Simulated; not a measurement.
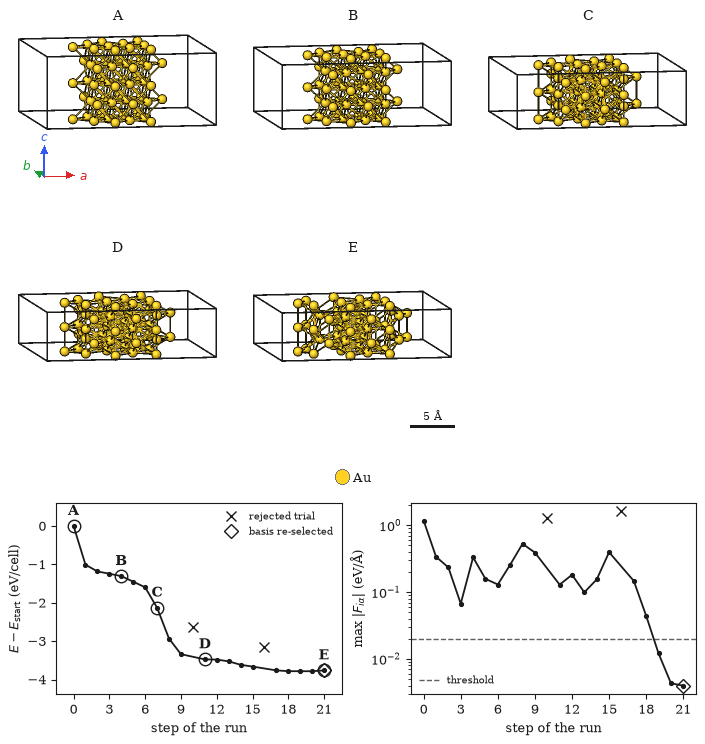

Frames of a relaxation of a wire of composition Au, marked on the history of the run. A ball-and-stick model of the 2 repeat of the cell, with the vacuum cut short (origin shifted), seen slightly off an axis.

Case: wire along [0 0 1], 22 atoms a period.

Level of theory: DFT PBE, scalar-relativistic, plane waves, PAW. Set-up: plane-wave cutoff 420 eV; k-point mesh 1 × 1 × 13; occupations gaussian; smearing width 0.05 eV; no spin polarisation; cell relaxed at fixed a, b, alpha, beta, gamma; force threshold 0.02 eV/Å; at most 45 steps.

Question: Describe the path.

Answer: The largest moves relative to the centre of the atoms, 1.88 Å, are those of Au atoms. Along the periodic axis the drawn cell goes c 8.316 → 5.532 Å (−33.5 %). Near-neighbour distances that change, for instance: Au–Au 2.940 → 4.658 Å, Au–Au 2.940 → 4.389 Å, Au–Au 4.158 → 2.766 Å, Au–Au 2.940 → 3.930 Å. Bond angles that change, for instance: Au–Au–Au 180.0° → 125.5°, Au–Au–Au 60.0° → 112.8°, Au–Au–Au 120.0° → 86.6°. Over 18 accepted moves (21 points after the start) the energy falls by 3.762 eV per cell of the calculation. Largest force component: 1.2 eV/Å at the start, 0.004 eV/Å at the end. The line search rejected the trial steps at points 10, 16 of the run, counted from 0. At 1 point the geometry stayed and the basis and grid were re-selected for the new cell (energy shift of 21.4 meV per cell of the calculation at most each time). The run took 29 min on 4 threads of Intel(R) Xeon(R) Platinum 8259CL CPU @ 2.50GHz (Skylake/Cascade Lake) (shared host), peak memory 6.4 GiB. Energy changes below include the shifts from bases selected anew. From step 0 to 4: Au atoms move most (0.34 Å), energy −1.307 eV per cell of the calculation. From step 4 to 7: Au atoms move most (0.49 Å), energy −0.822 eV per cell of the calculation. From step 7 to 11: Au atoms move most (0.44 Å), energy −1.346 eV per cell of the calculation. From step 11 to 21: Au atoms move most (0.83 Å), energy −0.287 eV per cell of the calculation.
